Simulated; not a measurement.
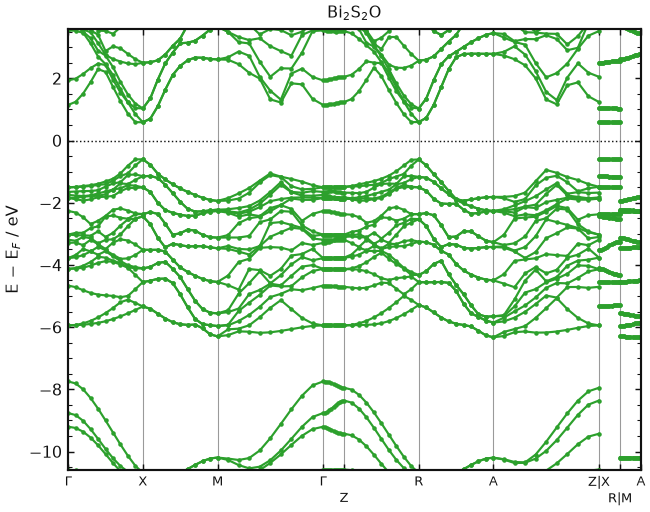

Band structure. Energies are counted from the Fermi level.

### Which Bravais lattice do the labels of the path belong to?

A primitive tetragonal lattice: the path Γ–X–M–Γ–Z–R–A–Z|X–R|M–A runs through the special points of its Brillouin zone.

Structure: Bi$_{2}$S$_{2}$O, space group P4/nmm, 10 atoms in the cell; a = 3.954 Å, c = 14.051 Å (tetragonal axes).

Computed with an electronic-structure code: r2SCAN, built-in PAW, no spin polarisation, no spin-orbit coupling, 7×7×2 k mesh, 500 eV cutoff, Fermi-Dirac smearing of 0.05 eV.

### Read off the fundamental gap and say whether it is direct.

A semiconductor. The gap along this path is 1.19 eV and direct: both edges lie at X. At R the lowest conduction band lies only 0.01 eV higher. At R the top valence band lies only 0.01 eV lower.

### What are the direct gaps at Z, A and Γ?

The direct gaps are 2.73 eV at Z, 4.60 eV at A and 2.65 eV at Γ.

Spin-orbit coupling is left out, which matters for Bi. The PAW data sets were made with another functional. The cell comes from a database of computed structures, and whether it is the stable form of this composition wasn't checked.

The r2SCAN band structure behind this (10 atoms in its input) took 21 s on 4 threads of AMD EPYC 7R43 (Zen 3), with a peak memory of 1.7 GiB. The command was `dft run input.yaml --threads 4 --pin off --max-ram 11264MiB --backend cpu --events-out ev --progress --plain --runs-dir out`. The host was shared with other jobs. The program was a development build.
